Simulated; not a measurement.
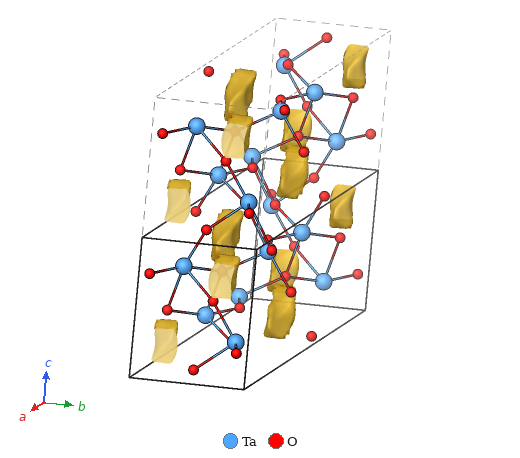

The yellow surface encloses the points that the centre of a probe sphere of radius 0.75 Å can occupy in Ta2O5 (C2/c, No. 15), computed on a grid of about 0.15 Å (1×1×2 cells shown, view slightly off an axis; pale faces close the region where the box cuts it).

The atoms' radii are covalent radii (Cordero): Ta 1.70 Å, O 0.66 Å.

Origin of the cell: coordinates from a relaxation (final pressure about 5.4 GPa) with the program, DFT, PAW plane waves, pbe.

```yaml
crystal:
  lattice:
    - [12.78530, 0.00000, 0.00000]
    - [0.00000, 4.85370, 0.00000]
    - [-1.36195, 0.00000, 5.35719]
  atoms:
    - { symbol: Ta, position: [0.13960, 0.24546, 0.76288] }
    - { symbol: Ta, position: [0.36040, 0.74546, 0.73712] }
    - { symbol: Ta, position: [0.36040, 0.25454, 0.23712] }
    - { symbol: Ta, position: [0.13960, 0.75454, 0.26288] }
    - { symbol: O, position: [0.00000, 0.09396, 0.75000] }
    - { symbol: O, position: [0.00000, 0.90604, 0.25000] }
    - { symbol: O, position: [0.39192, 0.05714, 0.53145] }
    - { symbol: O, position: [0.10808, 0.55714, 0.96855] }
    - { symbol: O, position: [0.10808, 0.44286, 0.46855] }
    - { symbol: O, position: [0.39192, 0.94286, 0.03145] }
    - { symbol: O, position: [0.29474, 0.42715, 0.87184] }
    - { symbol: O, position: [0.20526, 0.92715, 0.62816] }
    - { symbol: O, position: [0.20526, 0.07285, 0.12816] }
    - { symbol: O, position: [0.29474, 0.57285, 0.37184] }
    - { symbol: Ta, position: [0.63960, 0.74546, 0.76288] }
    - { symbol: Ta, position: [0.86040, 0.24546, 0.73712] }
    - { symbol: Ta, position: [0.86040, 0.75454, 0.23712] }
    - { symbol: Ta, position: [0.63960, 0.25454, 0.26288] }
    - { symbol: O, position: [0.50000, 0.59396, 0.75000] }
    - { symbol: O, position: [0.50000, 0.40604, 0.25000] }
    - { symbol: O, position: [0.89192, 0.55714, 0.53145] }
    - { symbol: O, position: [0.60808, 0.05714, 0.96855] }
    - { symbol: O, position: [0.60808, 0.94286, 0.46855] }
    - { symbol: O, position: [0.89192, 0.44286, 0.03145] }
    - { symbol: O, position: [0.79474, 0.92715, 0.87184] }
    - { symbol: O, position: [0.70526, 0.42715, 0.62816] }
    - { symbol: O, position: [0.70526, 0.57285, 0.12816] }
    - { symbol: O, position: [0.79474, 0.07285, 0.37184] }
```

Q: Is the space open to the probe made of pockets or channels?

A: They are isolated pockets that do not connect across cells.

Q: What share of the cell can the probe's centre reach?

A: About 1.9 % of the volume (6.4 Å³ of 332.4 Å³).

Q: Give the largest included and the largest free sphere.

A: The largest sphere that fits anywhere has a diameter of 2.26 Å; the largest that can travel through the crystal, about 1.3 Å.

Q: How does the connectivity change as the probe shrinks?

A: Below a radius of about 0.66 Å the space forms one-dimensional channels along [001]. Below a radius of about 0.64 Å the space forms a three-dimensional network. These are grid estimates, good to about 0.05 Å.

The run behind this (14 atoms in its input) took 2.9 min on 2 threads of Arm Neoverse V1, with a peak memory of 0.6 GiB. The command was `dft run input.yaml --threads 2 --pin off --max-ram 2560MiB --backend cpu --events-out ev --progress --plain --runs-dir out`. The host was shared, so the time is rough. The program was a development build.
